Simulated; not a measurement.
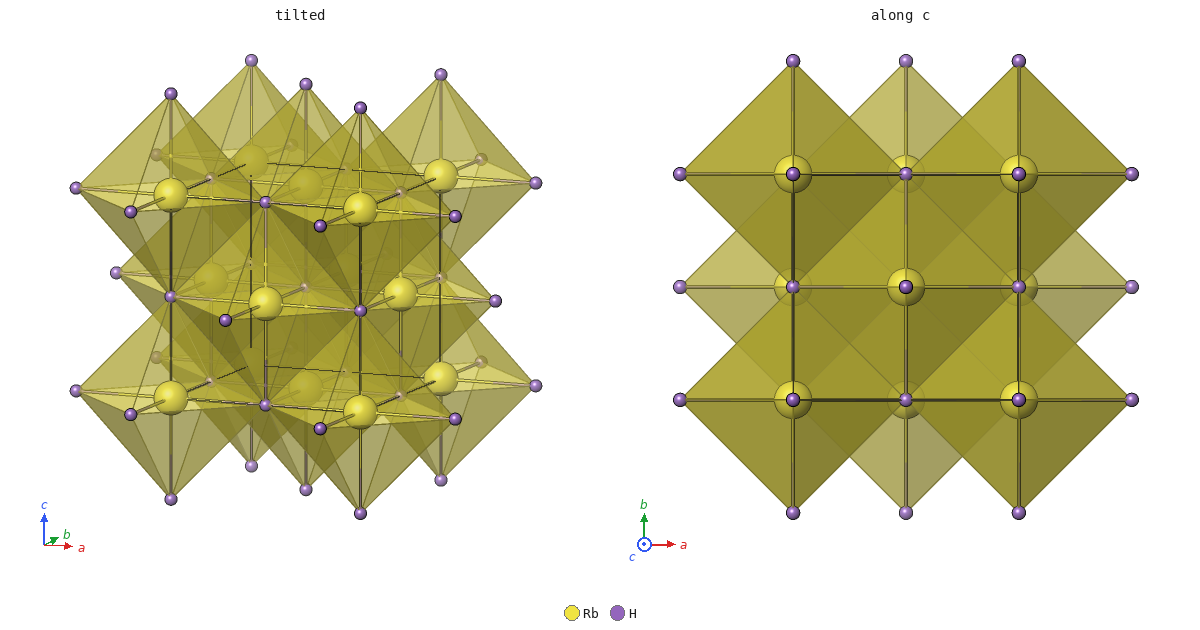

The figure gives a polyhedral picture of the atoms, viewed slightly off an axis and along the c axis. The frame is the conventional unit cell; atoms at its boundary are shown with their periodic copies. Some atoms of the next cells are drawn as well. Cell: a = 6.037 Å, b = 6.037 Å, c = 6.037 Å, α = 90.00°, β = 90.00°, γ = 90.00°.

Explain the picture.

Formula: RbH. The space group is Fm-3m (No. 225); the lattice is face-centred cubic. It belongs to the family called rock salt (NaCl type). The cell comprises 4 formula units: 4 Rb, 4 H. The polyhedra are RbH6 octahedra; they share corners and edges. The coordination shell of Rb holds six H in an octahedral arrangement at about 3.0 Å. The coordination shell of H holds six Rb in an octahedral arrangement at about 3.0 Å. The bonds build a three-dimensional framework.

The structure was taken from a structure as deposited in the Crystallography Open Database. Earlier steps of the study may have refined or changed the cell and positions. A calculation with the program used it as input.

Run time: the run behind this (2 atoms in its input) needed 2.6 s on one thread of Arm Neoverse V1, with a peak memory of 0.22 GiB. The command was `dft run input.yaml --threads 1 --pin off --max-ram 2048MiB --backend cpu --events-out ev --progress --plain --runs-dir out`. The host was shared, and the program was a development build.
